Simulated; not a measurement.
```
Y P O
1.0
     6.89096    0.00000    0.00000
     0.00000    6.89096    0.00000
     0.00000    0.00000    6.00122
Y P O
4 4 16
Direct
  0.00000 0.50000 0.25000
  0.50000 0.00000 0.75000
  0.00000 0.00000 0.00000
  0.50000 0.50000 0.50000
  0.00000 0.00000 0.50000
  0.50000 0.50000 0.00000
  0.50000 0.00000 0.25000
  0.00000 0.50000 0.75000
  0.00000 0.82455 0.33877
  0.50000 0.32455 0.83877
  0.67545 0.00000 0.08877
  0.17545 0.50000 0.58877
  0.00000 0.17545 0.33877
  0.50000 0.67545 0.83877
  0.32455 0.00000 0.08877
  0.82455 0.50000 0.58877
  0.50000 0.17545 0.41123
  0.00000 0.67545 0.91123
  0.17545 0.00000 0.66123
  0.67545 0.50000 0.16123
  0.00000 0.32455 0.91123
  0.50000 0.82455 0.41123
  0.32455 0.50000 0.16123
  0.82455 0.00000 0.66123
```

Space group I4₁/amd.

Level of theory: DFT PBEsol, scalar-relativistic, plane waves, PAW.

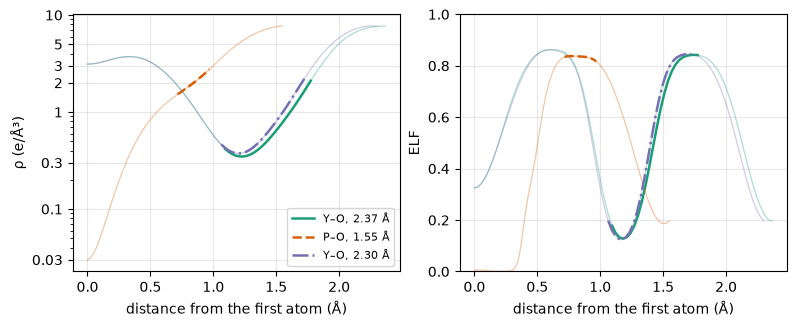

YPO4. Valence charge density (pseudo) and ELF along straight lines between neighbouring atoms. Thin, pale parts lie inside the atomic spheres.

In a PAW calculation such maps are meaningful between the atoms, not at the nuclei.

**What can be read from the curves?**

Y–O (2.37 Å): the density is about 0.35 e/Å³ at the midpoint; the ELF peaks at about 0.85 in the valence shell of O, 0.6 Å from its nucleus, and drops to about 0.15 between the two atoms: a largely ionic contact.
P–O (1.55 Å): ρ at the midpoint is about 1.7 e/Å³; the ELF peaks at about 0.85 between the atoms (a short, strongly polar bond).
Y–O (2.30 Å): ρ at the midpoint is about 0.39 e/Å³; the ELF peaks at about 0.85 in the valence shell of O, 0.6 Å from its nucleus, and drops to about 0.15 between the two atoms: a largely ionic contact.

Run time: a run of the PBEsol cell relaxation behind this (12 atoms in its input) took 72 s of wall time on 4 threads of AMD EPYC (Zen 3), with a peak memory of 0.66 GiB. The command was `dft run input.yaml --threads 4 --pin off --max-ram 10240MiB --backend cpu --events-out ev --progress --plain --runs-dir out`. The host was shared, so the time is rough. The program was a development build.
